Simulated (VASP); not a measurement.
System: rutile-type SiO₂, space group P4_2/mnm, 6 atoms in the cell.

```cif
data_structure
_symmetry_space_group_name_H-M 'P 1'
_symmetry_Int_Tables_number 1
_cell_length_a 4.1811
_cell_length_b 4.1811
_cell_length_c 2.6721
_cell_angle_alpha 90.000
_cell_angle_beta 90.000
_cell_angle_gamma 90.000
_cell_volume 46.71
loop_
_atom_site_label
_atom_site_type_symbol
_atom_site_fract_x
_atom_site_fract_y
_atom_site_fract_z
_atom_site_occupancy
Si1 Si 0.50000 0.50000 0.50000 1
Si2 Si 0.00000 0.00000 0.00000 1
O1 O 0.69411 0.69411 0.00000 1
O2 O 0.80589 0.19411 0.50000 1
O3 O 0.30589 0.30589 0.00000 1
O4 O 0.19411 0.80589 0.50000 1
```

VASP; r2SCAN, VASP PAW PBE potentials, release 64 (Si, O), no spin polarisation, no spin-orbit coupling, 6×6×9 k mesh, 520 eV cutoff, Gaussian smearing of 0.02 eV.

Predict the main features of the band structure. The path is Γ–X–M–Γ–Z–R–A–Z|X–R|M–A.

The material is gapped. The gap along this path is 6.50 eV and direct: both edges lie at Γ. The top valence level at Γ is a single band, not degenerate (spin aside). The direct gaps are 6.50 eV at Γ, 9.76 eV at A and 9.76 eV at X.

The PAW data sets were made with another functional. LDA, GGA and most meta-GGA functionals understate gaps. The usual form of SiO2 is α-quartz. The cell was derived from a database entry in an earlier step, so it needn't be the measured one.

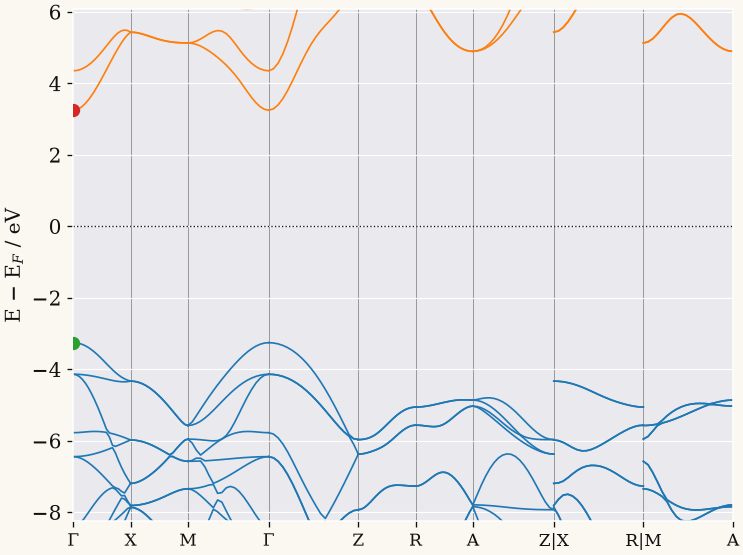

Band structure. Energies are counted from the Fermi level, put mid-gap where there is a gap.

Run time: the r2SCAN band structure behind this (6 atoms in its input) took 89 s of wall time on 2 MPI ranks of Intel Xeon Platinum 8488C (Sapphire Rapids). The command was `mpirun -np 2 vasp_std > vasp.out`. The host was shared with other jobs, which can slow a run.
